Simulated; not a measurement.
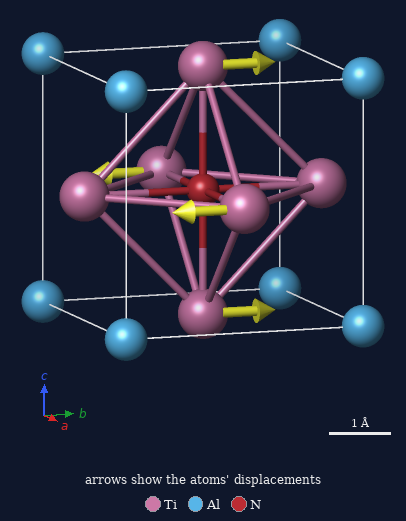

Phonons of a crystal of Ti₃AlN at 1.02 times its rest volume, space group Pm-3m (No. 221), at the zone centre. The optical levels lie at 192 (×3), 246 (×3), 260 (×3), 604 (×3) cm⁻¹. One mode is drawn. The yellow arrows give the relative displacements of the atoms. The picture is a ball-and-stick view of the cell of the calculation, seen slightly off an axis.

Computed with DFT PBE, scalar-relativistic, plane waves, PAW. (plane-wave cutoff 420 eV; k-point mesh 10 × 10 × 10; occupations fermi dirac; smearing width 0.15 eV; no spin polarisation)

The frequencies depend somewhat on the k-mesh and the smearing.

Question: Which of these frequencies is the drawn mode's?

Answer: The level at 246 cm⁻¹. This is the T₂u mode (triply degenerate; one member of the set is drawn), optical level 2 of 4, counted from below, silent by symmetry (neither infrared- nor Raman-active). The Al and N atoms stay at rest; atoms of one kind move against one another, with no net shift of their sublattice.

Run time: the PBE phonon run behind this took 57 s (wall time) on 2 threads of Intel Xeon 6975P-C (Granite Rapids), with a peak memory of 1.8 GiB. Command: `dft run input.yaml --threads 2 --pin off --max-ram 7168MiB --backend cpu --events-out ev --progress --plain --runs-dir out`. The host was shared with other jobs. The program was a development build.
